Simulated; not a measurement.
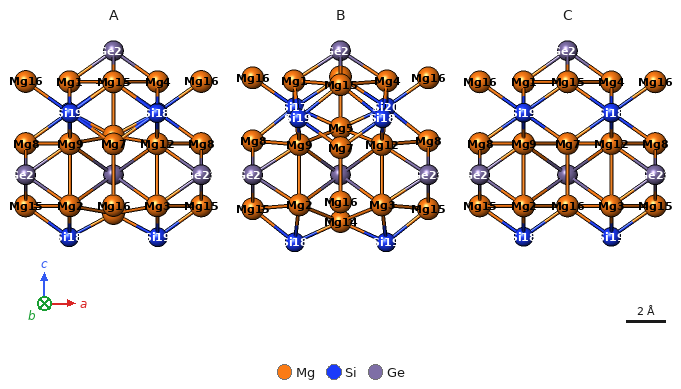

3 geometries from one relaxation of a defect cell of composition Mg16Si4Ge3 (started half-way along a vacancy jump, in the symmetry of that start), in shuffled order. Style: ball-and-stick. Shown: the atoms within 5.8 Å of the atom that moves most (axes of the conventional cell (2 times the calculation's cell) (origin shifted)), along the b axis. Lengths and directions refer to the drawn axes.

Level of theory: DFT PBE, scalar-relativistic, plane waves, PAW. Settings: plane-wave cutoff 420 eV; k-point mesh 4 × 4 × 4; occupations gaussian; smearing width 0.1 eV; no spin polarisation; atoms relaxed in a fixed cell; force threshold 0.02 eV/Å; at most 60 steps.

Order the frames from highest to lowest energy.

Answer. C, A, B. They are steps 0, 2, 7, at +15.674 eV per cell of the calculation, +3.187 eV per cell of the calculation relative to the last. After 6 accepted moves (7 points after the start) the energy has fallen by 15.674 eV per cell of the calculation. The largest force component goes from 27 to 0.017 eV/Å. 1 step only repeated the SCF at the same geometry. The largest moves, 0.81 Å, are those of Mg atoms. Largest moves by element: Mg 0.81 Å, Si 0.30 Å, Ge 0.13 Å. The cell stays as it was. Near-neighbour distances that change, for instance: Ge–Mg 1.606 → 2.412 Å, Mg–Mg 3.179 → 2.633 Å, Mg–Mg 3.213 → 2.799 Å, Ge–Mg 3.577 → 3.350 Å. New near contacts form: Mg–Mg (3.18 → 2.63 Å). Bond angles that change, for instance: Mg–Mg–Mg 90.0° → 106.1°, Mg–Mg–Ge 125.2° → 138.1°, Mg–Mg–Si 125.3° → 117.4°. Cost: 2.5 min on 4 threads of Intel(R) Xeon(R) Platinum 8488C (Sapphire Rapids), with other jobs on the host, peak memory 2.1 GiB.
